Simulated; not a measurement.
A periodic structure is given below.

```xyz
8
Lattice="5.3922 0.0000 0.0000 0.0000 3.1110 0.0000 -0.3731 0.0000 4.9675" Properties=species:S:1:pos:R:3 pbc="T T T"
Al    1.4243    0.0000    4.9675
Al    0.7122    1.5555    2.4838
N     1.5680    0.0000    3.0550
N     0.8558    1.5555    0.5713
Al    4.1204    1.5555    4.9675
Al    3.4083    0.0000    2.4838
N     4.2641    1.5555    3.0550
N     3.5519    0.0000    0.5713
```

**What crystal do these data define?**

The compound is AlN. The lattice is base-centred monoclinic and the space group Cm (No. 8). It has 8 atoms to the cell (4 Al, 4 N). The Al atoms are each bonded to four N in a tetrahedral arrangement at 1.85 to 1.93 Å. The coordination shell of N holds four Al in a tetrahedral arrangement at 1.85 to 1.93 Å. The bonds build a three-dimensional framework.

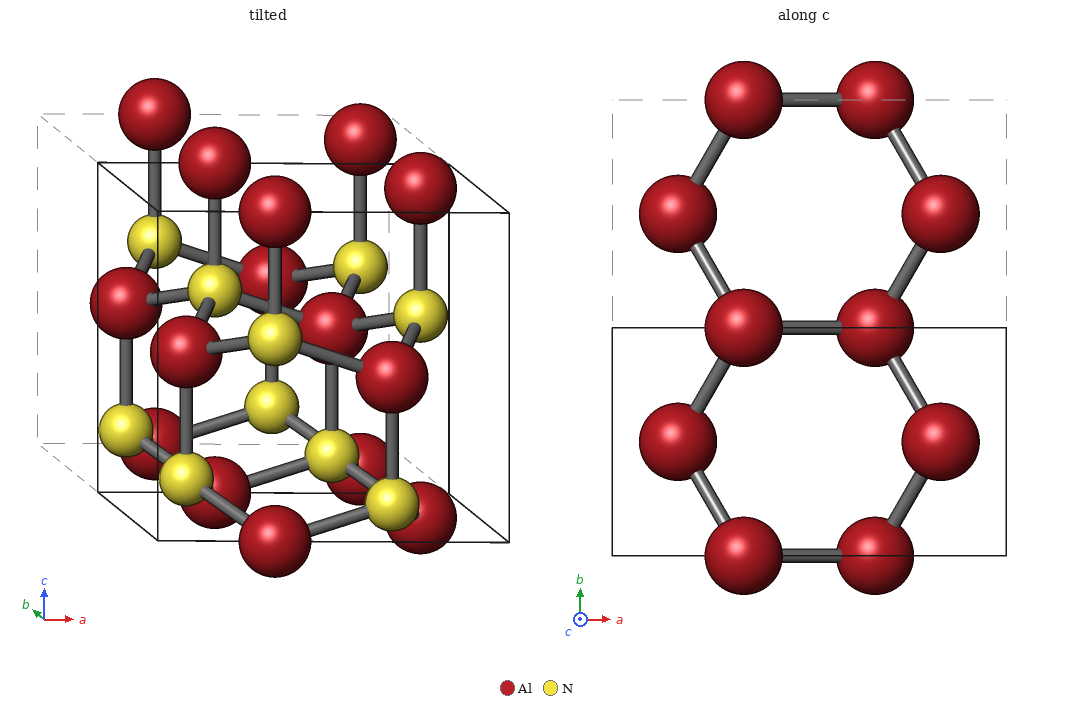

The figure gives a ball-and-stick picture of the atoms, viewed slightly off an axis and along the c axis. One conventional unit cell is drawn solid; the view covers 1×2×1 cells.

Source of the structure: a structure as deposited in the Crystallography Open Database. The cell was then strained or its atoms displaced on purpose. A calculation with the program used it as input.

The r2SCAN single point behind this (4 atoms in its input) took 18 s (wall time) on one thread of AMD EPYC 7R43 (Zen 3), with a peak memory of 0.61 GiB. Command: `dft run input.yaml --threads 1 --pin off --max-ram 2560MiB --backend cpu --events-out ev --progress --plain --runs-dir out`. The host was shared with other jobs. The program was a development build.
